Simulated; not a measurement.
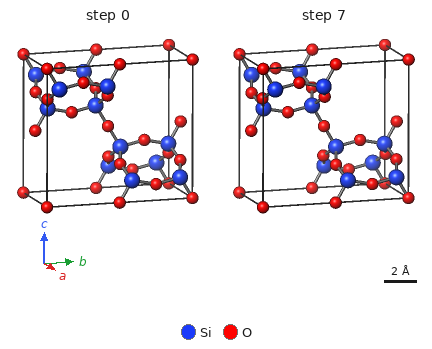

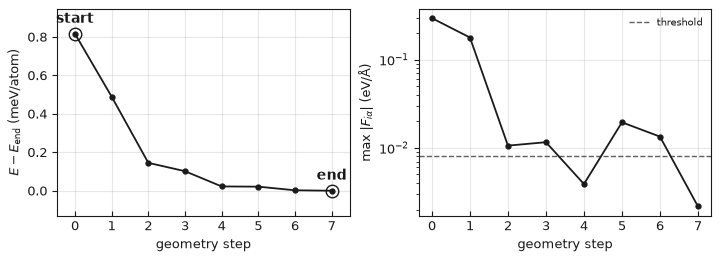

First and last geometry of a relaxation of solid SiO₂ (set up in P-1), with the history of the run. Style: ball-and-stick. Shown: the larger cell on standard axes (2 times the calculation's cell), slightly off an axis.

Case: strain along c alone, the other axes held, atoms relaxed: -1.0 %.

Method: DFT PBE, scalar-relativistic, plane waves, PAW.

Input
```yaml
crystal:
  lattice:
    - [-2.6413155607, 4.828781858, 4.4684529463]
    - [2.6623459995, -4.7903911437, 4.4394586578]
    - [2.6168288612, 4.7769773262, -4.4270275041]
  atoms:
    - { symbol: Si, position: [0.9305125918, 0.8452085447, 0.0853040471] }
    - { symbol: Si, position: [0.7400955024, 0.1547914553, 0.5853040471] }
    - { symbol: Si, position: [0.0694874082, 0.1547914553, 0.9146959529] }
    - { symbol: Si, position: [0.2599044976, 0.8452085447, 0.4146959529] }
    - { symbol: O, position: [0.1332949919, 0.8832949919, 0.25] }
    - { symbol: O, position: [0.8667050081, 0.1167050081, 0.75] }
    - { symbol: O, position: [0.7934944961, 0.5, 0.7934944961] }
    - { symbol: O, position: [0.2065055039, 0.0, 0.7065055039] }
    - { symbol: O, position: [0.2065055039, 0.5, 0.2065055039] }
    - { symbol: O, position: [0.7934944961, 0.0, 0.2934944961] }
    - { symbol: O, position: [0.0, 0.0, 0.0] }
    - { symbol: O, position: [0.5, 0.0, 0.5] }
basis:
  ecutwfc: 420
kpoints:
  mp_grid: { grid: [6, 6, 6] }
hamiltonian:
  xc: pbe
scf:
  occupations: { method: gaussian, width: 0.02 }
output:
  forces: true
  stress: true
  eigenvalues: true
relax:
  adjacent_minimum: "off"
  f_tol: 0.008
  max_steps: 40
```

Launched with:
```bash
dft run input.yaml --threads 2 --pin off --max-ram 5120MiB --backend cpu --events-out ev --progress --plain --runs-dir out
```

Q: What do the curves and the structures tell?

A: It converged. The energy falls by 0.8 meV per atom in 7 geometry steps. The largest force component goes from 0.3 to 0.0022 eV/Å. The forces were under the threshold at step 4 (counted from 0), but the run went on from there. The largest moves, 0.11 Å, are those of O7 and O9. O7 goes roughly along [−3 −1 1]. Largest moves by element: O 0.11 Å, Si 0.05 Å. The lattice vectors keep their values. Near-neighbour distances that change, for instance: Si2–O10 1.613 → 1.620 Å, Si1–O11 1.598 → 1.605 Å. Among the angles between lasting bonds that change: Si1–O7–Si2 151.3° → 147.9°. The space group stays P-1 (No. 2).

Run time: the PBE relaxation behind this (12 atoms in its input) took 3.9 min of wall time on 2 threads of Arm Neoverse V2, with a peak memory of 1 GiB. The host was shared, so the time is rough. The program was a development build.
